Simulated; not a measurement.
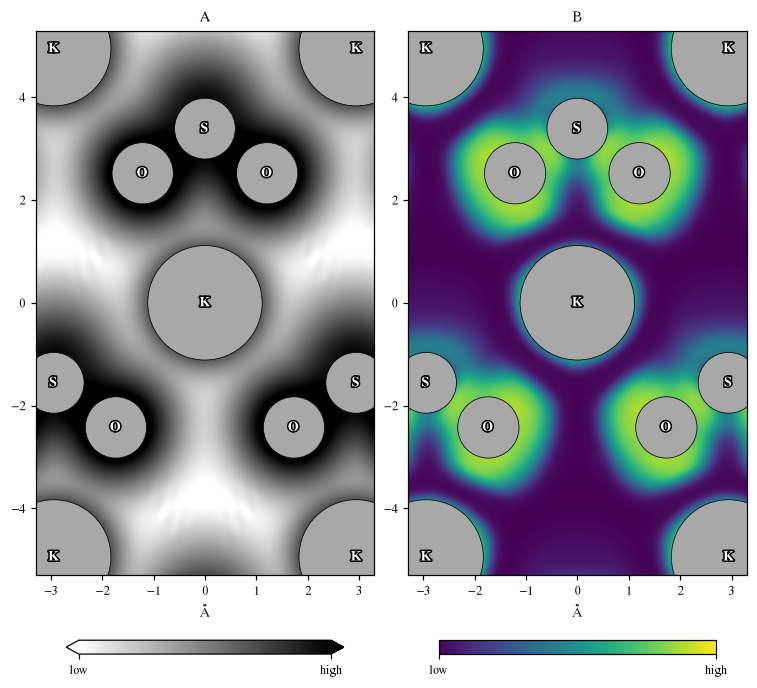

K2SO4: 2 fields on the (001) plane of the conventional cell, with unlabelled colour scales. Grey discs cover the atomic cores.

Space group Cmcm; a cell that goes back to a database of computed crystals (as listed there, or changed since), not necessarily the ambient phase; started from the database structure prototype, which need not be the ambient phase.

Method: DFT, r2SCAN, plane waves, PAW.

The panels show electron localisation function and valence pseudo-density in some order. Assign them.

Answer. Panel A: valence pseudo-density. Panel B: electron localisation function. From the grid: S–O (1.49 Å): the density is about 2.2 e/Å³ at the midpoint; the ELF peaks at about 0.85 between the atoms. K–O (2.80 Å): ρ at the midpoint is about 0.1 e/Å³; the ELF is about 0 at the midpoint (an ionic contact with no shared pair).

Time and hardware: the r2SCAN single point behind this (14 atoms in its input) needed 10 s (wall time) on one NVIDIA H100 GPU, with 2 threads of AMD EPYC 7R13 (Zen 3). The host was shared with other jobs. The program was a development build.
